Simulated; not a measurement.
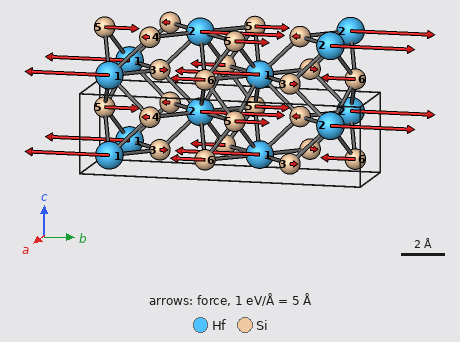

Starting geometry of crystalline HfSi$_{2}$ (set up in Cmcm) with the computed forces as red arrows. The picture is a ball-and-stick view of the conventional cell (2 times the calculation's cell), repeated 1 × 1 × 2 with one cell outlined, seen slightly off an axis. Lengths and directions refer to the drawn axes.

Case: film's bulk on the substrate's plane, third vector and atoms relaxed.

Method: DFT r2SCAN, scalar-relativistic, plane waves, PAW. Set-up: plane-wave cutoff 500 eV; k-point mesh 9 × 9 × 5; occupations gaussian; smearing width 0.1 eV; no spin polarisation; cell relaxed at fixed a, b, gamma; force threshold 0.01 eV/Å; at most 50 steps.

Question: What follows when this structure is relaxed?

Answer: It isn't relaxed: the largest force vector, on Hf atoms, is 0.83 eV/Å. The atoms end up moving mostly along the starting forces (cosine between the two patterns 0.97). The largest moves relative to the cell, 0.035 Å, are those of Hf1 and Hf2. Hf1 goes along −b. By element the largest moves are Hf 0.035 Å, Si 0.024 Å. The drawn cell changes as follows: a = c unchanged at 3.849 Å, b 13.682 → 13.985 Å (+2.2 %); the volume changes by +2.2 %. Near-neighbour distances that change, for instance: Hf1–Si3 2.754 → 2.815 Å, Hf1–Si4 2.760 → 2.812 Å, Si5–Si6 2.412 → 2.461 Å, Hf1–Si6 2.903 → 2.931 Å. Among the angles between lasting bonds that change: Hf2–Si4–Hf2 88.7° → 86.3°, Hf1–Si4–Hf1 88.4° → 86.4°. The space group stays Cmcm (No. 63). Over 3 accepted moves (5 points after the start) the energy falls by 13.7 meV per atom. Largest force component: 0.83 eV/Å at the start, 0.0025 eV/Å at the end. The pressure goes from −5.51 to −8.79 GPa. The line search rejected the trial step at point 1 of the run, counted from 0. At 1 point the geometry stayed and the basis and grid were re-selected for the new cell (energy shift of less than 0.05 meV per atom at most each time). The run took 3.2 min on 8 threads of AMD EPYC (Zen 3), on a shared host, peak memory 1.1 GiB.
